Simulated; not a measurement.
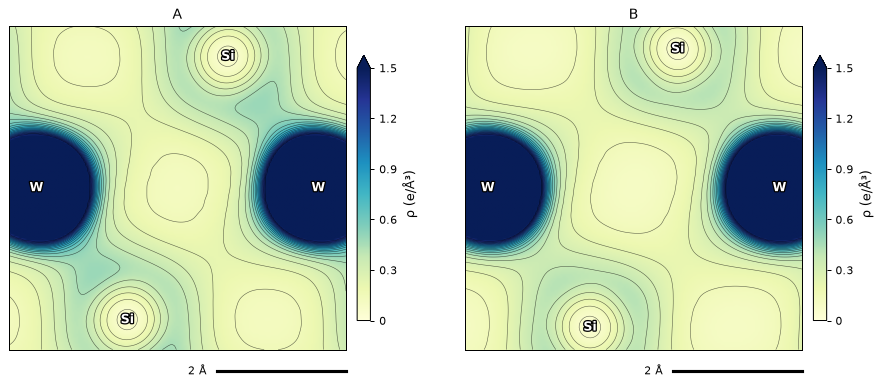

SiW3. The valence pseudo-density of two cells that differ in size and shape, on the (101̄) plane of each (indices in the axes of the calculation cell), at one length scale and on one colour scale; one has 15.9 and the other 17.6 Å³ an atom.

Space group I4/mmm; a cell that goes back to a database of computed crystals (as listed there, or changed since), not necessarily the ambient phase.

The calculation used an electronic-structure code, DFT PBE, scalar-relativistic, plane waves, PAW.

### Which panel shows the smaller cell, and what does the compression change?

Panel A is the smaller cell, by 10 % in volume. From the larger cell to the smaller, one Si–W contact goes from 2.67 to 2.47 Å, and the density at its midpoint from 0.36 to 0.5 e/Å³; the pressure goes from 2.6 to 25 GPa.

Run times: of two timed runs behind this (PBE single point; inputs of 4 atoms), the shorter needed 9.4 s of wall time and the longer 12 s, on 2 threads of Arm Neoverse V2. The hosts were shared, so the times are rough. The program was a development build.
